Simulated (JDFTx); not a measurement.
## Band-structure run of GaN

System: GaN (P6₃mc, 4 atoms in the cell).
Method: Kohn-Sham DFT of a periodic cell, PBE, PseudoDojo-SR-PBE-0.5-standard, no spin polarisation (JDFTx 1.7.0 (patched build)).

The structure derives from an entry of the Crystallography Open Database.

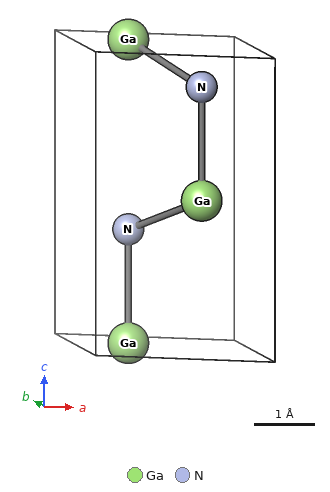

The input geometry (ball-and-stick view of the cell of the calculation, seen slightly off an axis).

Key numbers:

```tsv
quantity	value
outcome	converged
space group (tolerance 0.01 Å)	P6₃mc (186)
electrons treated	36
gap on the band path	2.01 eV
hardware	1 thread of Arm Neoverse V2, 24 GiB of memory available, shared host
wall time	45 s
peak memory	0.15 GiB
```

Input file:
```
lattice \
    6.0093290763    -3.0046645382     0.0000000000 \
    0.0000000000     5.2042316397     0.0000000000 \
    0.0000000000     0.0000000000     9.7623251598
coords-type Cartesian
ion Ga     3.0046645385     1.7347438797     4.8811625799 1
ion Ga    -0.0000000003     3.4694877600     0.0000000000 1
ion N      3.0046645385     1.7347438797     8.5420345148 1
ion N     -0.0000000003     3.4694877600     3.6608719349 1

ion-species pseudo/Ga.upf
ion-species pseudo/N.upf
elec-cutoff 42 336
elec-ex-corr gga-PBE
elec-smearing Fermi 0.0018374661
elec-n-bands 25
electronic-minimize nIterations 30 energyDiffThreshold 1e-06
davidson-band-ratio 1.3
forces-output-coords Cartesian
include path.kpoints
symmetries none
fix-electron-density run.$VAR

dump-name bands.$VAR
dump End Ecomponents EigStats BandEigs Kpoints Forces
```

File path.kpoints:
```
kpoint +0.0000000000 +0.0000000000 +0.0000000000 0.020000000000
kpoint +0.0833333333 +0.0000000000 +0.0000000000 0.020000000000
kpoint +0.1666666667 +0.0000000000 +0.0000000000 0.020000000000
kpoint +0.2500000000 +0.0000000000 +0.0000000000 0.020000000000
kpoint +0.3333333333 +0.0000000000 +0.0000000000 0.020000000000
kpoint +0.4166666667 +0.0000000000 +0.0000000000 0.020000000000
kpoint +0.5000000000 +0.0000000000 +0.0000000000 0.020000000000
kpoint +0.4444444444 +0.1111111111 +0.0000000000 0.020000000000
kpoint +0.3888888889 +0.2222222222 +0.0000000000 0.020000000000
kpoint +0.3333333333 +0.3333333333 +0.0000000000 0.020000000000
kpoint +0.2916666667 +0.2916666667 +0.0000000000 0.020000000000
kpoint +0.2500000000 +0.2500000000 +0.0000000000 0.020000000000
kpoint +0.2083333333 +0.2083333333 +0.0000000000 0.020000000000
kpoint +0.1666666667 +0.1666666667 +0.0000000000 0.020000000000
kpoint +0.1250000000 +0.1250000000 +0.0000000000 0.020000000000
kpoint +0.0833333333 +0.0833333333 +0.0000000000 0.020000000000
kpoint +0.0416666667 +0.0416666667 +0.0000000000 0.020000000000
kpoint +0.0000000000 +0.0000000000 +0.0000000000 0.020000000000
kpoint +0.0000000000 +0.0000000000 +0.1666666667 0.020000000000
kpoint +0.0000000000 +0.0000000000 +0.3333333333 0.020000000000
kpoint +0.0000000000 +0.0000000000 +0.5000000000 0.020000000000
kpoint +0.0714285714 +0.0000000000 +0.5000000000 0.020000000000
kpoint +0.1428571429 +0.0000000000 +0.5000000000 0.020000000000
kpoint +0.2142857143 +0.0000000000 +0.5000000000 0.020000000000
kpoint +0.2857142857 +0.0000000000 +0.5000000000 0.020000000000
kpoint +0.3571428571 +0.0000000000 +0.5000000000 0.020000000000
kpoint +0.4285714286 +0.0000000000 +0.5000000000 0.020000000000
kpoint +0.5000000000 +0.0000000000 +0.5000000000 0.020000000000
kpoint +0.4583333333 +0.0833333333 +0.5000000000 0.020000000000
kpoint +0.4166666667 +0.1666666667 +0.5000000000 0.020000000000
kpoint +0.3750000000 +0.2500000000 +0.5000000000 0.020000000000
kpoint +0.3333333333 +0.3333333333 +0.5000000000 0.020000000000
kpoint +0.2962962963 +0.2962962963 +0.5000000000 0.020000000000
kpoint +0.2592592593 +0.2592592593 +0.5000000000 0.020000000000
kpoint +0.2222222222 +0.2222222222 +0.5000000000 0.020000000000
kpoint +0.1851851852 +0.1851851852 +0.5000000000 0.020000000000
kpoint +0.1481481481 +0.1481481481 +0.5000000000 0.020000000000
kpoint +0.1111111111 +0.1111111111 +0.5000000000 0.020000000000
kpoint +0.0740740741 +0.0740740741 +0.5000000000 0.020000000000
kpoint +0.0370370370 +0.0370370370 +0.5000000000 0.020000000000
kpoint +0.0000000000 +0.0000000000 +0.5000000000 0.020000000000
kpoint +0.5000000000 +0.0000000000 +0.5000000000 0.020000000000
kpoint +0.5000000000 +0.0000000000 +0.3750000000 0.020000000000
kpoint +0.5000000000 +0.0000000000 +0.2500000000 0.020000000000
kpoint +0.5000000000 +0.0000000000 +0.1250000000 0.020000000000
kpoint +0.5000000000 +0.0000000000 +0.0000000000 0.020000000000
kpoint +0.3333333333 +0.3333333333 +0.0000000000 0.020000000000
kpoint +0.3333333333 +0.3333333333 +0.1666666667 0.020000000000
kpoint +0.3333333333 +0.3333333333 +0.3333333333 0.020000000000
kpoint +0.3333333333 +0.3333333333 +0.5000000000 0.020000000000
```

Launched with:
```bash
jdftx -c 1 -i bands.in -o bands.out
```

What the program printed:
```
*************** JDFTx 1.7.0 (patched build) ***************

Input parsed successfully to the following command list (including defaults):
[... the input with its defaults ...]

---------- Initializing the Grid ----------
R =
[      6.00933     -3.00466            0  ]
[            0      5.20423            0  ]
[            0            0      9.76233  ]
unit cell volume = 305.306
G =
[    1.04557   0.603661         -0  ]
[          0    1.20732          0  ]
[          0         -0   0.643616  ]
Minimum fftbox size, Smin = [  52  52  84  ]
Chosen fftbox size, S = [  54  54  84  ]

---------- Initializing tighter grid for wavefunction operations ----------
R =
[      6.00933     -3.00466            0  ]
[            0      5.20423            0  ]
[            0            0      9.76233  ]
unit cell volume = 305.306
G =
[    1.04557   0.603661         -0  ]
[          0    1.20732          0  ]
[          0         -0   0.643616  ]
Minimum fftbox size, Smin = [  36  36  60  ]
Chosen fftbox size, S = [  36  36  60  ]

---------- Exchange Correlation functional ----------
Initalized PBE GGA exchange.
Initalized PBE GGA correlation.

---------- Setting up pseudopotentials ----------
Width of ionic core gaussian charges (only for fluid interactions / plotting) set to 0

Reading pseudopotential file 'pseudo/Ga.upf':
  'Ga' pseudopotential, 'PBE' functional
  Generated using ONCVPSP code by D. R. Hamann
  13 valence electrons, 3 orbitals, 6 projectors, 1001 radial grid points, with lMax = 2
    3D    l: 2   occupation: 10.0   eigenvalue: -0.703915
    4S    l: 0   occupation:  2.0   eigenvalue: -0.328859
    4P    l: 1   occupation:  1.0   eigenvalue: -0.094784
  Core radius for overlap checks: 1.84 bohrs.

Reading pseudopotential file 'pseudo/N.upf':
  'N' pseudopotential, 'PBE' functional
  Generated using ONCVPSP code by D. R. Hamann
  5 valence electrons, 2 orbitals, 4 projectors, 1001 radial grid points, with lMax = 1
    2S    l: 0   occupation:  2.0   eigenvalue: -0.682907
    2P    l: 1   occupation:  3.0   eigenvalue: -0.260548
  Core radius for overlap checks: 1.31 bohrs.

Initialized 2 species with 4 total atoms.

Folded 50 k-points by 1x1x1 to 50 k-points.

---------- Setting up k-points, bands, fillings ----------
No reducable k-points.
Computing the number of bands and number of electrons
Calculating initial fillings.
nElectrons:  36.000000   nBands: 25   nStates: 50

----- Setting up reduced wavefunction bases (one per k-point) -----
average nbasis = 3971.500 , ideal nbasis = 3969.208

---------- Setting up ewald sum ----------
Optimum gaussian width for ewald sums = 2.132122 bohr.
Real space sum over 1089 unit cells with max indices [  5  5  4  ]
Reciprocal space sum over 2873 terms with max indices [  6  6  8  ]

---------- Allocating electronic variables ----------
Reading n from file 'run.n' ... done
Initializing wave functions:  linear combination of atomic orbitals

----------- Band structure minimization -------------
Minimization will be done independently for each quantum number.

---- Minimization of quantum number:     0  [ +0.0000000 +0.0000000 +0.0000000 ]  0.040000000 ----
BandDavidson: Iter:   0  Eband: +0.244258876483911
BandDavidson: Iter:   1  Eband: +0.230207421362962  dEband: -1.405146e-02
BandDavidson: Iter:   2  Eband: +0.228444030014393  dEband: -1.763391e-03
BandDavidson: Iter:   3  Eband: +0.228166876976128  dEband: -2.771530e-04
[... 708 lines of inner loops ...]
BandDavidson: Iter:  10  Eband: +0.215377070692047  dEband: -1.191255e-06
BandDavidson: Iter:  11  Eband: +0.215376654194423  dEband: -4.164976e-07
BandDavidson: Converged (dEband<1.000000e-06)
	FillingsUpdate:  mu: +0.434870270  nElectrons: 36.000000

Dumping 'bands.eigStats' ...
	eMin: -0.192509 at state 17 ( [ +0.000000 +0.000000 +0.000000 ] spin 0 )
	HOMO: +0.396995 at state 0 ( [ +0.000000 +0.000000 +0.000000 ] spin 0 )
	mu  : +0.434870
	LUMO: +0.470746 at state 17 ( [ +0.000000 +0.000000 +0.000000 ] spin 0 )
	eMax: +0.914179 at state 31 ( [ +0.333333 +0.333333 +0.500000 ] spin 0 )
	HOMO-LUMO gap: +0.073752
	Optical gap  : +0.073752 at state 17 ( [ +0.000000 +0.000000 +0.000000 ] spin 0 )
Done!
```
